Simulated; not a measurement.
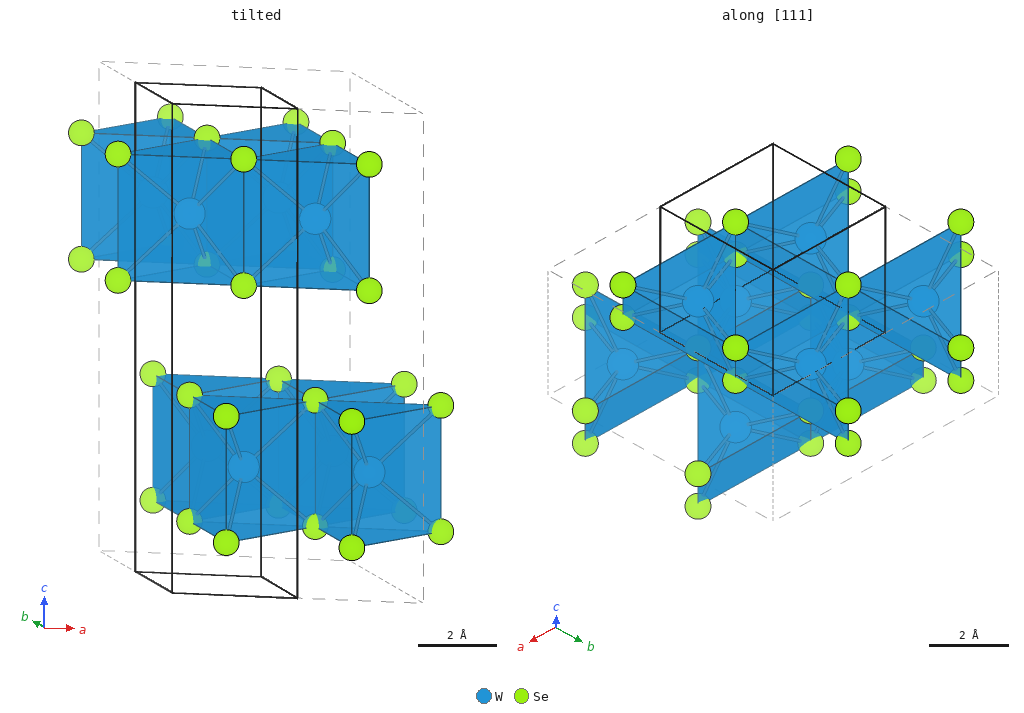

The image is a polyhedral drawing of a crystal, viewed slightly off an axis and along [111]. One conventional unit cell is drawn solid; the view covers 2×2×1 cells. Some atoms of the next cells are drawn as well.

Describe the crystal.

- The solid is WSe2.
- Its lattice is primitive hexagonal, its space group P6_3/mmc (No. 194).
- The structure type is 2H molybdenite (MoS₂) type.
- With Z = 2, the cell contains 2 W, 4 Se.
- The polyhedra are WSe6 trigonal prisms; they share edges.
- About every W there are six Se in a trigonal prismatic arrangement at about 2.5 Å. Se is linked to three W in a trigonal pyramidal arrangement at about 2.5 Å. Some metal-metal contacts may not be counted.
- The contacts within bonding distance build WSe2 layers parallel to (001).

The initial geometry was a structure listed in the Materials Project. Later steps of the study changed the cell or its atoms. The atoms were relaxed in a fixed cell with DFT PBEsol+D3(BJ), scalar-relativistic, plane waves, PAW.

At this level of theory the run's own cell isn't at rest (stretched, at -6 GPa), so its distances can differ from those at equilibrium, the more so the softer the solid.

Run time: a run of the PBEsol+D3(BJ) relaxation behind this (6 atoms in its input) needed 82 s of wall time on one thread of Intel Xeon 6975P-C (Granite Rapids), with a peak memory of 0.68 GiB. Command: `dft run input.yaml --threads 1 --pin off --max-ram 2560MiB --backend cpu --events-out ev --progress --plain --runs-dir out`. The host was shared, so the time is rough. The program was a development build.
